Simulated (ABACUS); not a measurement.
**Electronic-structure run, with input and output: CsBr (part 1 of 2)**

System: CsBr (2 atoms in the cell).
Method: Kohn-Sham DFT of a periodic cell, PBE, unnamed-code NC PBE, no spin polarisation (ABACUS 3.10.1).

The structure derives from a Materials Project entry.

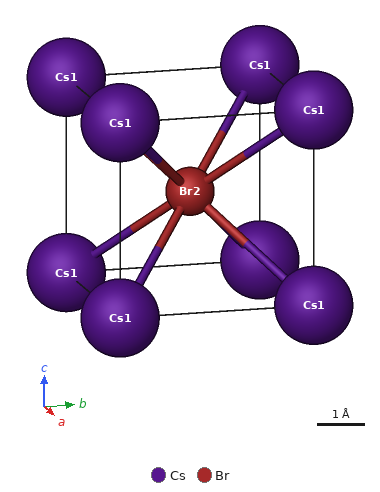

Figure 1. The structure (ball-and-stick view of the cell of the calculation, seen slightly off an axis; atoms are numbered from 1 in the order of the input).

Results in brief

| quantity | value |
| --- | --- |
| outcome | converged |
| space group (tolerance 0.01 Å) | Pm-3m (221) |
| electrons treated | 16 |
| free energy | −1171.0395 eV |
| Fermi energy of the self-consistent step | 5.928 eV |
| gap on the k-point mesh | 3.69 eV |
| pressure | 1.86 GPa |
| largest force (length of the vector) | under 0.001 eV/Å |
| hardware | 4 threads of AMD EPYC (Zen 3), 16 GiB of memory available, shared host |

Notes

The settings depart from the standard set-up of this series, which can bear on the numbers. Points of doubt noted for this run: home made orbitals.

Input file
```python
"""ABACUS run from a structure file: ASE reads it, the script writes STRU, KPT and INPUT."""
import re
import subprocess
from ase.io import read
from ase.units import Bohr

atoms = read("CsBr.cif")
atoms = atoms[(-atoms.numbers).argsort(kind="stable")]  # ABACUS lists atoms element by element
pseudo = {'Cs': 'Cs.upf', 'Br': 'Br.upf'}
orbital = {'Cs': 'Cs_confined-atom_10au_2s1p.orb', 'Br': 'Br_confined-atom_7au_1s1p.orb'}
magmoms = None
kmesh = [6, 6, 6]
params = {
    'suffix': 'CsBr',
    'calculation': 'scf',
    'basis_type': 'lcao',
    'pseudo_dir': './',
    'orbital_dir': './',
    'symmetry': 1,
    'dft_functional': 'pbe',
    'ecutwfc': 100,
    'pseudo_rcut': 10,
    'nspin': 1,
    'nbands': 9,
    'ks_solver': 'genelpa',
    'smearing_method': 'fd',
    'smearing_sigma': 0.00367493,
    'scf_thr': 1e-07,
    'scf_nmax': 100,
    'mixing_type': 'broyden',
    'mixing_beta': 0.7,
    'cal_force': 1,
    'cal_stress': 1,
    'out_mul': 1,
    'out_chg': 1,
}

symbols = atoms.get_chemical_symbols()
elements = list(dict.fromkeys(symbols))
lines = ["ATOMIC_SPECIES"] + [f"{e} {atoms.get_masses()[symbols.index(e)]:.4f} {pseudo[e]}" for e in elements]
if orbital:
    lines += ["", "NUMERICAL_ORBITAL"] + [orbital[e] for e in elements]
lines += ["", "LATTICE_CONSTANT", f"{1 / Bohr:.10f}", "", "LATTICE_VECTORS"]
lines += [" ".join(f"{x:.10f}" for x in v) for v in atoms.cell]
lines += ["", "ATOMIC_POSITIONS", "Direct"]
for e in elements:
    lines += ["", e, "0.0", str(symbols.count(e))]
    for i, p in enumerate(atoms.get_scaled_positions(wrap=False)):
        if symbols[i] == e:
            mag = "" if magmoms is None else " mag " + " ".join(str(x) for x in (magmoms[i] if isinstance(magmoms[i], list) else [magmoms[i]]))
            lines.append(" ".join(f"{x:.10f}" for x in p) + " 1 1 1" + mag)
open("STRU", "w").write("\n".join(lines) + "\n")
open("KPT", "w").write("K_POINTS\n0\nGamma\n%d %d %d 0 0 0\n" % tuple(kmesh))
open("INPUT", "w").write("INPUT_PARAMETERS\n" + "".join(f"{k:<20s}{v}\n" for k, v in params.items()))

done = subprocess.run(['mpirun', '-np', '4', 'abacus'])
if done.returncode:
    raise SystemExit(done.returncode)
log = open("OUT.CsBr/running_scf.log").read()
print("final energy (eV):", re.findall(r"FINAL_ETOT_IS (\S+)", log))
```

File CsBr.cif
```
data_CsBr
_cell_length_a 4.32562222
_cell_length_b 4.32562222
_cell_length_c 4.32562222
_cell_angle_alpha 90.00000000
_cell_angle_beta 90.00000000
_cell_angle_gamma 90.00000000
_space_group_name_H-M_alt 'P1'
_space_group_name_Hall 'P 1'
_space_group_IT_number 1
loop_
_space_group_symop_operation_xyz
'x,y,z'
loop_
_atom_site_label
_atom_site_type_symbol
_atom_site_symmetry_multiplicity
_atom_site_Wyckoff_symbol
_atom_site_fract_x
_atom_site_fract_y
_atom_site_fract_z
_atom_site_occupancy
Cs1 Cs 1 a 0.0000000000 0.0000000000 0.0000000000 1
Br1 Br 1 a 0.5000000000 0.5000000000 0.5000000000 1
```

File INPUT
```
INPUT_PARAMETERS
suffix              CsBr
calculation         scf
basis_type          lcao
pseudo_dir          ./
orbital_dir         ./
symmetry            1
dft_functional      pbe
ecutwfc             100
pseudo_rcut         10
nspin               1
nbands              9
ks_solver           genelpa
smearing_method     fd
smearing_sigma      0.00367493
scf_thr             1e-07
scf_nmax            100
mixing_type         broyden
mixing_beta         0.7
cal_force           1
cal_stress          1
out_mul             1
out_chg             1
```

File STRU
```
ATOMIC_SPECIES
Cs 132.9055 Cs.upf
Br 79.9040 Br.upf

NUMERICAL_ORBITAL
Cs_confined-atom_10au_2s1p.orb
Br_confined-atom_7au_1s1p.orb

LATTICE_CONSTANT
1.8897261258

LATTICE_VECTORS
4.3256222200 0.0000000000 0.0000000000
0.0000000000 4.3256222200 0.0000000000
0.0000000000 0.0000000000 4.3256222200

ATOMIC_POSITIONS
Direct

Cs
0.0
1
0.0000000000 0.0000000000 0.0000000000 1 1 1

Br
0.0
1
0.5000000000 0.5000000000 0.5000000000 1 1 1
```

File KPT
```
K_POINTS
0
Gamma
6 6 6 0 0 0
```

Run as:
```bash
OMP_NUM_THREADS=1 python run_abacus.py > log
```

The program's output
```
ABACUS v3.10.1

               Atomic-orbital Based Ab-initio Computation at UStc

 ------------------------------------------------------------------------------------

 READING GENERAL INFORMATION
                           global_out_dir = OUT.CsBr/
                           global_in_card = INPUT
                               pseudo_dir = ./
                              orbital_dir = ./
                                    DSIZE = 4
                                    GSIZE = 1

 READING UNITCELL INFORMATION
                                    ntype = 2
                  lattice constant (Bohr) = 1.88973
              lattice constant (Angstrom) = 1

 READING ATOM TYPE 1
                               atom label = Cs
                      L=0, number of zeta = 2
                      L=1, number of zeta = 1
             number of atom for this type = 1

 READING ATOM TYPE 2
                               atom label = Br
                      L=0, number of zeta = 1
                      L=1, number of zeta = 1
             number of atom for this type = 1

                        TOTAL ATOM NUMBER = 2
DIRECT COORDINATES
    atom                   x                   y                   z     mag                  vx                  vy                  vz
taud_Cs1            0.0000000000        0.0000000000        0.0000000000  0.0000        0.0000000000        0.0000000000        0.0000000000
taud_Br1            0.5000000000        0.5000000000        0.5000000000  0.0000        0.0000000000        0.0000000000        0.0000000000

                          Volume (Bohr^3) = 546.188
                             Volume (A^3) = 80.9367

 Lattice vectors: (Cartesian coordinate: in unit of a_0)
             +4.32562                  +0                  +0
                   +0            +4.32562                  +0
                   +0                  +0            +4.32562
 Reciprocal vectors: (Cartesian coordinate: in unit of 2 pi/a_0)
            +0.231181                  -0                  +0
                   -0           +0.231181                  -0
                   +0                  -0           +0.231181
 The esolver type has been set to : ksdft_lcao

                PAO radial cut off (Bohr) = 10

 Read in pseudopotential file is Cs.upf
                     pseudopotential type = NC
          exchange-correlation functional = PBE
                 nonlocal core correction = 1
                        valence electrons = 9
                                     lmax = 3
                           number of zeta = 3
                     number of projectors = 8
                           L of projector = 0
                           L of projector = 0
                           L of projector = 1
                           L of projector = 1
                           L of projector = 2
                           L of projector = 2
                           L of projector = 3
                           L of projector = 3
                PAO radial cut off (Bohr) = 10

 Read in pseudopotential file is Br.upf
                     pseudopotential type = NC
          exchange-correlation functional = PBE
                 nonlocal core correction = 1
                        valence electrons = 7
                                     lmax = 2
                           number of zeta = 2
                     number of projectors = 6
                           L of projector = 0
                           L of projector = 0
                           L of projector = 1
                           L of projector = 1
                           L of projector = 2
                           L of projector = 2
     initial pseudo atomic orbital number = 9

 SETUP THE ELECTRONS NUMBER
            electron number of element Cs = 9
      total electron number of element Cs = 9
            electron number of element Br = 7
      total electron number of element Br = 7
            AUTOSET number of electrons:  = 16
                           occupied bands = 8
                                   NLOCAL = 9
                                   NBANDS = 9
                                   NBANDS = 9
                                   NLOCAL = 9

%%%%%%%%%%%%%%%%%%%%%%%%%%%%%%%%%%%%%%%%%%%%%%%%%%%%%%%%%%%%%%%%%%%%%%%%%%%%%%%%%%%%%%%%%%%%%%%%%%%%%%%%%%
 Warning: the number of valence electrons in pseudopotential > 1 for Cs: [Xe] 6s1
 Pseudopotentials with additional electrons can yield (more) accurate outcomes, but may be less efficient.
 If you're confident that your chosen pseudopotential is appropriate, you can safely ignore this warning.
%%%%%%%%%%%%%%%%%%%%%%%%%%%%%%%%%%%%%%%%%%%%%%%%%%%%%%%%%%%%%%%%%%%%%%%%%%%%%%%%%%%%%%%%%%%%%%%%%%%%%%%%%%

 SETUP THE PLANE WAVE BASIS
 energy cutoff for charge/potential (unit:Ry) = 400
            fft grid for charge/potential = [ 54, 54, 54 ]
                        fft grid division = [ 2, 2, 2 ]
        big fft grid for charge/potential = [ 27, 27, 27 ]
                                     nbxx = 5103
                                     nrxx = 40824

 SETUP PLANE WAVES FOR CHARGE/POTENTIAL
                    number of plane waves = 73885
                         number of sticks = 2129

 PARALLEL PW FOR CHARGE/POTENTIAL
     PROC   COLUMNS(POT)             PW
        1            532          18472
        2            533          18471
        3            531          18471
        4            533          18471
 --------------- sum -------------------
        4           2129          73885
                            number of |g| = 556
                                  max |g| = 36.1819
                                  min |g| = 0.0534445

----------- Double Check Mixing Parameters Begin ------------
mixing_type: broyden
mixing_beta: 0.7
mixing_gg0: 1
mixing_gg0_min: 0.1
mixing_ndim: 8
----------- Double Check Mixing Parameters End ------------

 LATTICE VECTORS: (CARTESIAN COORDINATE: IN UNIT OF A0)
             +4.32562                  +0                  +0
                   +0            +4.32562                  +0
                   +0                  +0            +4.32562
                       right hand lattice = 1
                                   NORM_A = 4.32562
                                   NORM_B = 4.32562
                                   NORM_C = 4.32562
                           ALPHA (DEGREE) = 90
                           BETA  (DEGREE) = 90
                           GAMMA (DEGREE) = 90

 The lattice vectors have been changed (STRU_SIMPLE.cif)

(for optimal symmetric configuration:)
                             BRAVAIS TYPE = 1
                     BRAVAIS LATTICE NAME = 01. Cubic P (simple)
                                    ibrav = 1
                                    IBRAV = 1
                                  BRAVAIS = SIMPLE CUBIC
                       LATTICE CONSTANT A = 4.32562
Original cell was already a primitive cell.
                        ROTATION MATRICES = 48
              PURE POINT GROUP OPERATIONS = 48
                   SPACE GROUP OPERATIONS = 48
                              POINT GROUP = O_h
               POINT GROUP IN SPACE GROUP = O_h

 SETUP K-POINTS
                                    nspin = 1
                   Input type of k points = Monkhorst-Pack(Gamma)
                                   nkstot = 216
                       right hand lattice = 1
(for reciprocal lattice: )
                             BRAVAIS TYPE = 1
                     BRAVAIS LATTICE NAME = 01. Cubic P (simple)
                                    ibrav = 1
                       right hand lattice = 1
(for k-lattice: )
                             BRAVAIS TYPE = 1
                     BRAVAIS LATTICE NAME = 01. Cubic P (simple)
                                    ibrav = 1
                       right hand lattice = 1
                        ROTATION MATRICES = 48
                               nkstot_ibz = 20
K-POINTS REDUCTION ACCORDING TO SYMMETRY
     IBZ    DIRECT_X    DIRECT_Y    DIRECT_Z  WEIGHT  ibz2bz
       1  0.00000000  0.00000000  0.00000000  0.0046       0
       2  0.16666667  0.00000000  0.00000000  0.0278       1
       3  0.33333333  0.00000000  0.00000000  0.0278       2
       4  0.50000000  0.00000000  0.00000000  0.0139       3
       5  0.16666667  0.16666667  0.00000000  0.0556       7
       6  0.33333333  0.16666667  0.00000000  0.1111       8
       7  0.50000000  0.16666667  0.00000000  0.0556       9
       8  0.33333333  0.33333333  0.00000000  0.0556      14
       9  0.50000000  0.33333333  0.00000000  0.0556      15
      10  0.50000000  0.50000000  0.00000000  0.0139      21
      11  0.16666667  0.16666667  0.16666667  0.0370      43
      12  0.33333333  0.16666667  0.16666667  0.1111      44
      13  0.50000000  0.16666667  0.16666667  0.0556      45
      14  0.33333333  0.33333333  0.16666667  0.1111      50
      15  0.50000000  0.33333333  0.16666667  0.1111      51
      16  0.50000000  0.50000000  0.16666667  0.0278      57
      17  0.33333333  0.33333333  0.33333333  0.0370      86
      18  0.50000000  0.33333333  0.33333333  0.0556      87
      19  0.50000000  0.50000000  0.33333333  0.0278      93
      20  0.50000000  0.50000000  0.50000000  0.0046     129

                               nkstot now = 20
[... K-POINTS DIRECT COORDINATES: 20 rows ...]

           k-point number in this process = 20
       minimum distributed K point number = 20
[... stars of the k points ...]

[... K-POINTS CARTESIAN COORDINATES: 20 rows ...]

[... K-POINTS DIRECT COORDINATES: 20 rows ...]

 SETUP PLANE WAVES FOR WAVE FUNCTIONS
     energy cutoff for wavefunc (unit:Ry) = 100
              fft grid for wave functions = [ 54, 54, 54 ]
                    number of plane waves = 11075
                         number of sticks = 593

 PARALLEL PW FOR WAVE FUNCTIONS
     PROC   COLUMNS(POT)             PW
        1            148           2768
        2            148           2768
        3            148           2768
        4            149           2771
 --------------- sum -------------------
        4            593          11075

 SET NONLOCAL PSEUDOPOTENTIAL PROJECTORS
 SET NONLOCAL PSEUDOPOTENTIAL PROJECTORS
 max number of nonlocal projetors among all species is 8

 -------------------------------------------
 SELF-CONSISTENT
 -------------------------------------------

 SETUP SEARCHING RADIUS FOR PROGRAM TO SEARCH ADJACENT ATOMS
                  longest orb rcut (Bohr) = 10
   longest nonlocal projector rcut (Bohr) = 2.3
                     search radius (Bohr) = 24.6
              searching radius is (Bohr)) = 24.6
         searching radius unit is (Bohr)) = 1.89
                         PeriodicBoundary = 1
                        Radius(unit:lat0) = 13
                                   glayer = [ 5, 5, 5 ]
                             glayer_minus = [ 4, 4, 4 ]
```
